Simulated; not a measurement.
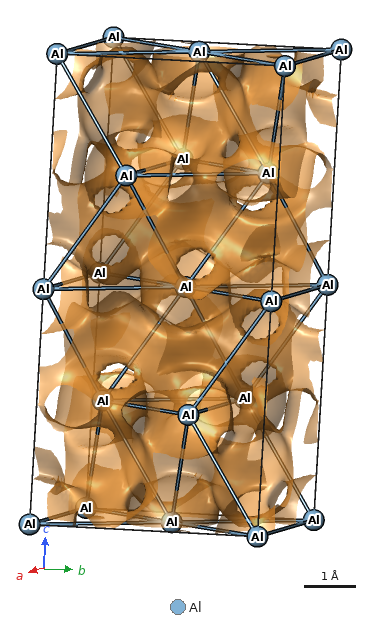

*Al. Isosurface of the electron localisation function at 0.55 (orange), seen slightly off an axis. Only the valence region is drawn (cores and ρ < 0.01 e/Å³ removed). Sticks mark near contacts.*

Space group C2/c; a structure from a database of computed crystals, not necessarily the ambient phase; changed on purpose from its base cell (strain -0.1500 x Voigt [0, 0, 0, 0, 1, 0], atoms carried along).

The calculation used DFT PBEsol, scalar-relativistic, plane waves, PAW.

Core electrons are frozen (PAW), and the valence fields are smoothed inside the atomic spheres.

```yaml
crystal:
  lattice:
    - [2.83628, 0.00000, -0.21272]
    - [0.00000, 4.91259, 0.00000]
    - [-0.69916, 0.00000, 9.32215]
  atoms:
    - { symbol: Al, position: [0.00000, 0.00000, 0.50000] }
    - { symbol: Al, position: [0.50000, 0.50000, 0.50000] }
    - { symbol: Al, position: [0.00000, 0.33333, 0.75000] }
    - { symbol: Al, position: [0.50000, 0.83333, 0.75000] }
    - { symbol: Al, position: [0.00000, 0.00000, 0.00000] }
    - { symbol: Al, position: [0.50000, 0.50000, 0.00000] }
    - { symbol: Al, position: [0.50000, 0.16667, 0.25000] }
    - { symbol: Al, position: [0.00000, 0.66667, 0.25000] }
```

**What do the ELF domains correspond to?**

The surface consists of one network that runs through the whole crystal, counted in one cell of 8 atoms. Regions shared between cells count once. There are no localised bonds or lone pairs at this value. Along the contacts the grid gives the following. Al–Al (2.68 Å): the ELF peaks at about 0.75 between the atoms. Al–Al (2.84 Å): the ELF peaks at about 0.65 between the atoms.

The PBEsol single point behind this (4 atoms in its input) took 69 s of wall time on one thread of Intel Xeon at 2.5 GHz (Skylake/Cascade Lake), with a peak memory of 0.73 GiB. The command was `dft run input.yaml --threads 1 --pin off --max-ram 2560MiB --backend cpu --events-out ev --progress --plain --runs-dir out`. The host was shared with other jobs. The program was a development build.
